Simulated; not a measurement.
Consider In$_{4}$Ga$_{4}$AsP$_{7}$.

Input

```
crystal:
  lattice:
    - [4.0181897466, -6.9597087955, 0.0]
    - [-4.0181897466, -6.9597087955, 0.0]
    - [0.0, -4.6398058636, -6.5924734426]
  atoms:
    - { symbol: In, position: [0.0007075911, 0.0007075911, 0.4978772268] }
    - { symbol: In, position: [0.5007075911, 0.0007075911, 0.4978772268] }
    - { symbol: In, position: [0.0007075911, 0.5007075911, 0.4978772268] }
    - { symbol: In, position: [0.5007075911, 0.5007075911, 0.4978772268] }
    - { symbol: Ga, position: [0.5000544216, 0.5000544216, 0.9998367353] }
    - { symbol: Ga, position: [5.44216e-05, 0.5000544216, 0.9998367353] }
    - { symbol: Ga, position: [0.5000544216, 5.44216e-05, 0.9998367353] }
    - { symbol: Ga, position: [5.44216e-05, 5.44216e-05, 0.9998367353] }
    - { symbol: P, position: [0.6194077085, 0.6194077085, 0.6417768745] }
    - { symbol: P, position: [0.1194077085, 0.6194077085, 0.6417768745] }
    - { symbol: P, position: [0.6194077085, 0.1194077085, 0.6417768745] }
    - { symbol: P, position: [0.1194077085, 0.1194077085, 0.6417768745] }
    - { symbol: P, position: [0.1298292789, 0.1298292789, 0.1105121634] }
    - { symbol: P, position: [0.6298292789, 0.1298292789, 0.1105121634] }
    - { symbol: As, position: [0.1298292789, 0.6298292789, 0.1105121634] }
    - { symbol: P, position: [0.6298292789, 0.6298292789, 0.1105121634] }
basis:
  ecutwfc: 420
kpoints:
  mp_grid: { grid: [6, 6, 6] }
hamiltonian:
  xc: pbesol
scf:
  occupations: { method: gaussian, width: 0.1 }
output:
  forces: true
  stress: true
  eigenvalues: true
  write_density: true
  write_potential: true
  elf: true
  volumetric_format: npy
relax:
  adjacent_minimum: "off"
  f_tol: 0.015
  max_steps: 60
  cell: { stress_tol: 0.15 }
```

Command:

```sh
dft run input.yaml --threads 2 --pin off --max-ram 5120MiB --backend cpu --events-out ev --progress --plain --runs-dir out
```

Below, planes, directions and counts refer to the conventional cell (a = 8.04 Å, b = 8.04 Å, c = 19.76 Å, α = 90.00°, β = 90.00°, γ = 120.00°).

The fields are those of the run's last geometry, not of the input's.

Space group R3m; a cell that goes back to a database of computed crystals (as listed there, or changed since), not necessarily the ambient phase.

Computed with an electronic-structure code, DFT PBEsol, scalar-relativistic, plane waves, PAW.

What will maps of the valence pseudo-density and electron localisation function show?

Ga–P (2.35 Å): the density is about 0.55 e/Å³ at the midpoint; the ELF peaks at about 0.90 in the valence shell of P, 0.9 Å from its nucleus, and is about 0.75 at the midpoint.
In–As (2.60 Å): the density is about 0.44 e/Å³ at the midpoint; the ELF peaks at about 0.75 between the atoms (a covalent bond).
In–P (2.55 Å): ρ at the midpoint is about 0.45 e/Å³; the ELF peaks at about 0.90 in the valence shell of P, 0.9 Å from its nucleus, and is about 0.55 at the midpoint.

Metal or insulator at this level of theory?

It is gapped, with a Kohn–Sham gap of 0.58 eV at the computed k-points, an upper bound to the gap of this method.

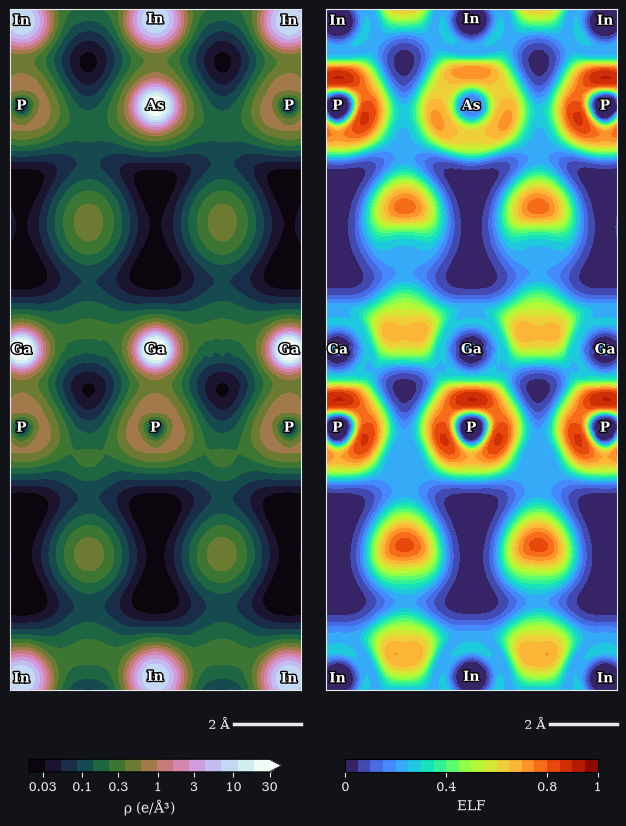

Computed valence pseudo-density and electron localisation function on the (100) plane of the conventional cell, in this order. 

Run time: a run of the PBEsol cell relaxation behind this (16 atoms in its input) took 2.7 min (wall time) on 2 threads of Intel Xeon 6975P-C (Granite Rapids), with a peak memory of 1.3 GiB. The host was shared with other jobs. The program was a development build.
